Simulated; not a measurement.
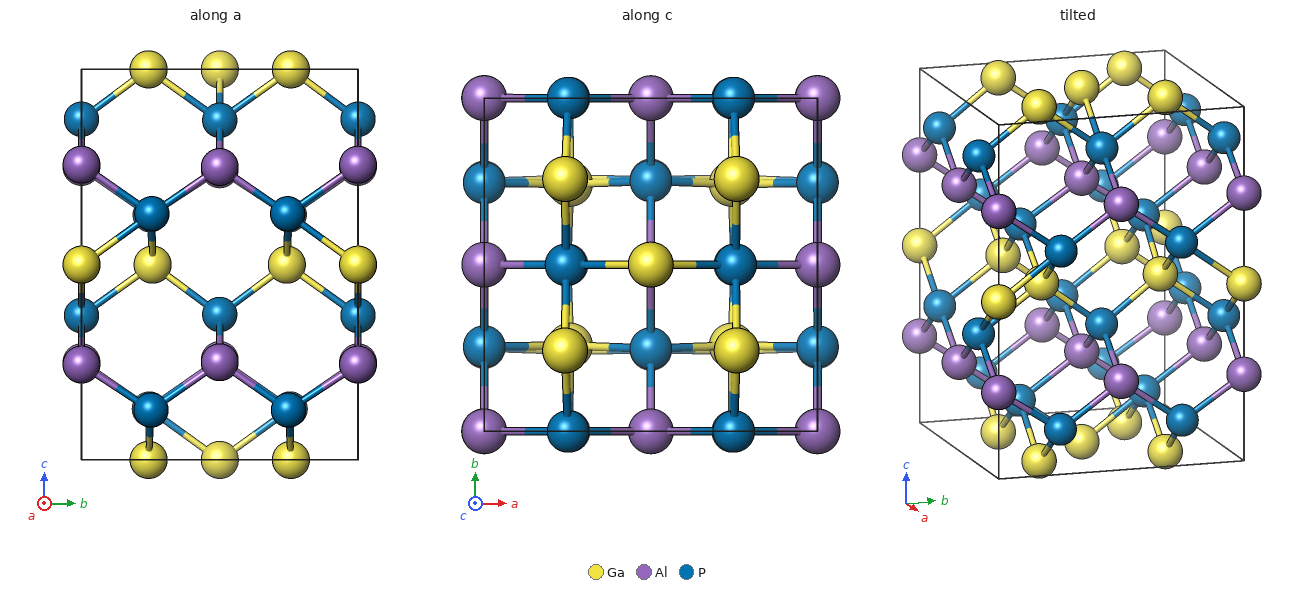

We look at a ball-and-stick model of the crystal along the a axis, along the c axis and slightly off an axis. The outline marks the drawn cell (a repeat of the simulation cell).

Cell parameters: a = 7.792 Å, b = 7.792 Å, c = 11.004 Å, α = 90.00°, β = 90.00°, γ = 90.00°.

The composition is Al4Ga5P8.

**Describe the environment of the Ga atoms.**

Each Ga has four P in a tetrahedral arrangement at about 2.4 to 2.5 Å.

**What is the coordination of Al?**

Four P in a tetrahedral arrangement at about 2.3 to 2.4 Å.

**Does the bonding give isolated units, chains, sheets or a framework?**

The bonds build a three-dimensional framework.

The model was built from a structure listed in the Materials Project, repeated into a supercell with a point defect put in. Later steps of the study changed the cell or its atoms. An electronic-structure calculation with the program was run on it.

Run time: a run of the PBE path search behind this (17 atoms in its input) took 18 min (wall time) on 4 threads of Arm Neoverse V1, with a peak memory of 2.4 GiB. The host was shared, so the time is rough. The program was a development build.
